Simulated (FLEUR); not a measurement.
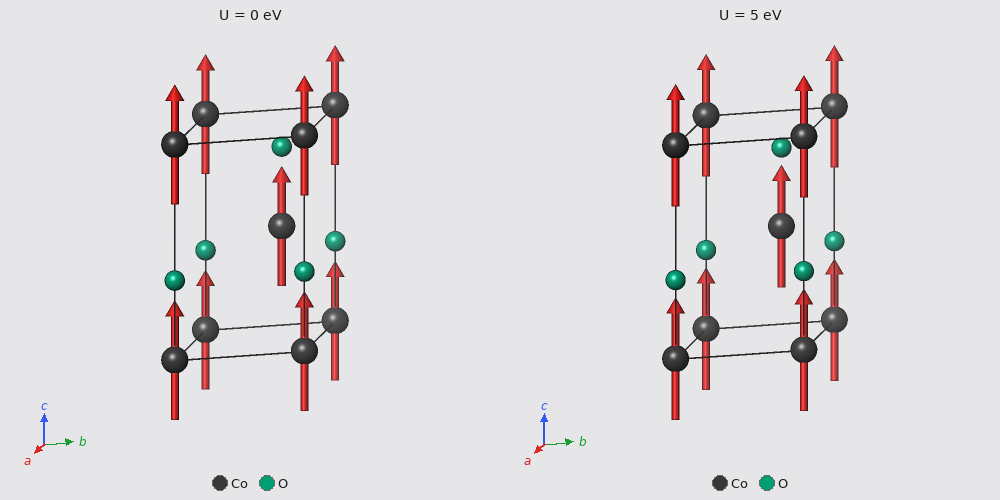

CoO, wurtzite, space group P6₃mc (No. 186), a = 3.198 Å, b = 3.198 Å, c = 5.229 Å, α = 90.00°, β = 90.00°, γ = 120.00°. The run's cell of 4 atoms at the smallest and the largest U, with site moments above 0.25 μB as arrows (red up, blue down). The cell is a structure listed in the Materials Project. Other forms of this composition are known.

One fixed geometry was run with a growing Hubbard U on Co d. Alike in all runs: FLEUR MaX-R8.1 (later development tree); functional PBEsol; potentials all-electron; basis FLAPW; kmax 5.19 1/bohr; k mesh 8 × 8 × 4 on the run's cell of 4 atoms; occupations fermi-dirac, width 0.05 eV; collinear spin, ferromagnetic start; no spin-orbit coupling.

| U (eV) | gap (eV) | mean size of the moment on Co (μB) |
| --- | --- | --- |
| 0 | metal | 2.41 |
| 2 | 0.17 | 2.53 |
| 3 | ? | ? |
| 4 | 0.42 | 2.59 |
| 5 | 0.54 | 2.62 |

Question: What would you expect at U = 3 eV?

Answer: At U = 3 eV the run gave a gap of 0.29 eV and 2.56 μB on Co. A straight line between the neighbouring rows gives 0.29 eV and 2.56 μB, which is close.

Question: Where does the gap open?

Answer: Between U = 0 and 2 eV; it reaches 0.54 eV at U = 5 eV.

Total energies at different U can't be compared. Each run keeps the state that it reached from its start, which need not be the lowest. Gaps are the least found among the computed k-points; where the band edges lie elsewhere, the true gap is smaller, at times by an eV.

Caveat: gaps of a few tenths of an eV or less are fragile: at this level of theory the bands may already be inverted off the mesh, while measured gaps, where the compound is known, are often wider than semilocal functionals give.

Timing: 5 timed runs behind this (PBEsol+U single point; inputs of 4 atoms) needed 19 to 22 min of wall time each (median 20 min), on one thread of Arm Neoverse V2. Launch command: `inpgen -f crystal.txt -profile fastHighL; fleur_MPI`. The hosts were shared, so the times are rough.
